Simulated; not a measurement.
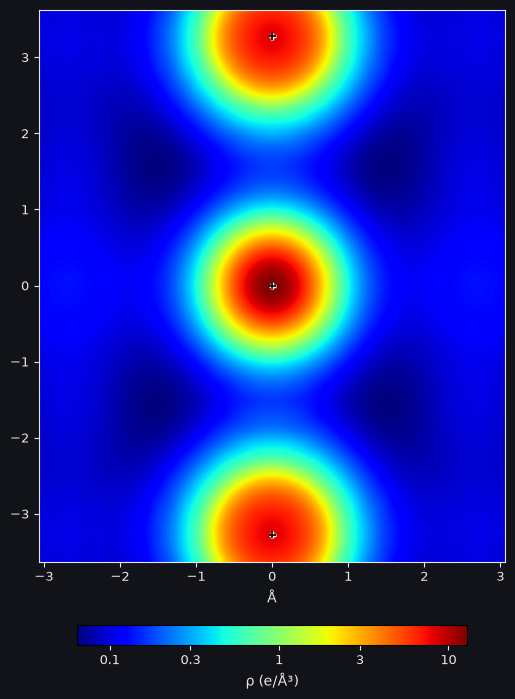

The valence pseudo-density on a plane through atoms (crosses mark nuclei in the plane).

Method: DFT PBEsol, scalar-relativistic, plane waves, PAW.

Candidates:
A. In₂Bi, a = 5.43 Å, b = 5.43 Å, c = 6.55 Å, α = 90.00°, β = 90.00°, γ = 120.00°. Space group P6₃/mmc.
B. TiSi, a = 4.28 Å, b = 3.61 Å, c = 3.80 Å, α = 90.00°, β = 90.29°, γ = 90.00°. Space group Cm; a structure from a database of computed crystals, not necessarily the ambient phase; changed on purpose from its base cell (strain +0.0050 x Voigt [0, 0, 0, 0, 1, 0], atoms carried along); computed pressure about −4 GPa in this cell; computed without spin polarisation.

> Which candidate gave the map?

Candidate A: In₂Bi on the (100) plane of the conventional cell, which holds In and Bi. In–Bi (3.28 Å): ρ is about 0.18 e/Å³ halfway.

Wall-clock times: PBEsol single point (2 atoms), 50 s; PBEsol cell relaxation (6 atoms), 83 s. They ran on one thread of Arm Neoverse V1. The times give a sense of scale, and aren't a controlled comparison. The hosts were shared, and the program was a development build.
